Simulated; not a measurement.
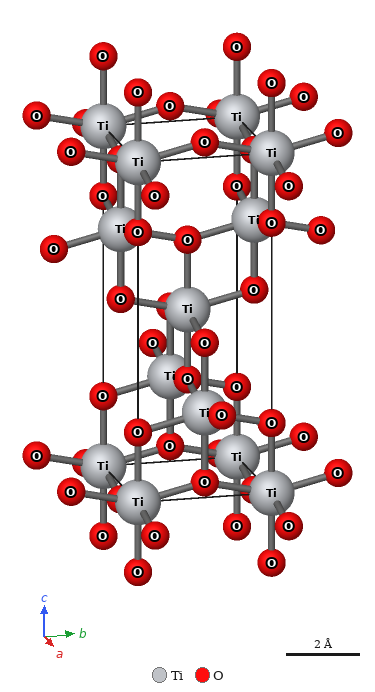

The starting point is solid TiO2 (set up in I4_1/amd). The picture is a ball-and-stick view of the cell of the calculation, seen slightly off an axis.

Theory: DFT PBE+U, scalar-relativistic, plane waves, PAW. (plane-wave cutoff 420 eV; k-point mesh 6 × 6 × 4; occupations gaussian; smearing width 0.02 eV; U Ti 4.0 eV; no spin polarisation)

Now this is done to it. Strain along c alone, −4.5 %, is applied. The other axes are held and the atoms relaxed.

Question: What is the effect?

Answer: It costs 15.9 meV per atom. Pressure: 0.0 GPa before, 7.4 GPa after. The principal stresses (compression positive) are 9.7 GPa along c and 6.3 GPa across it. The volume changes by −4.5 %, with a = b unchanged at 3.818 Å, c 9.775 → 9.335 Å (−4.5 %). The largest moves relative to the cell, 0.053 Å, are those of O atoms. Ti stays in place. Some distances before and after: O–Ti 2.007 → 1.970 Å, O–Ti 1.958 → 1.943 Å. The space group stays I4_1/amd (No. 141).

Drawn alike, the variant:

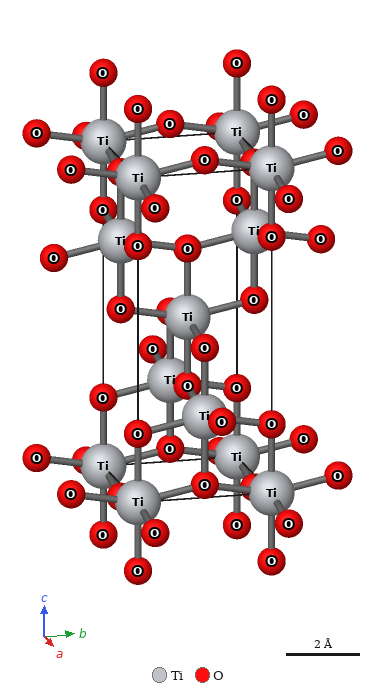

Wall time of the runs with 12 atoms in the input, where recorded: PBE+U single point, 24 s on one thread of Arm Neoverse V2; PBE+U relaxation, 70 s on one thread of Intel Xeon Platinum 8259CL (Skylake/Cascade Lake). This isn't a like-for-like benchmark. The hosts were shared with other jobs. The program was a development build.
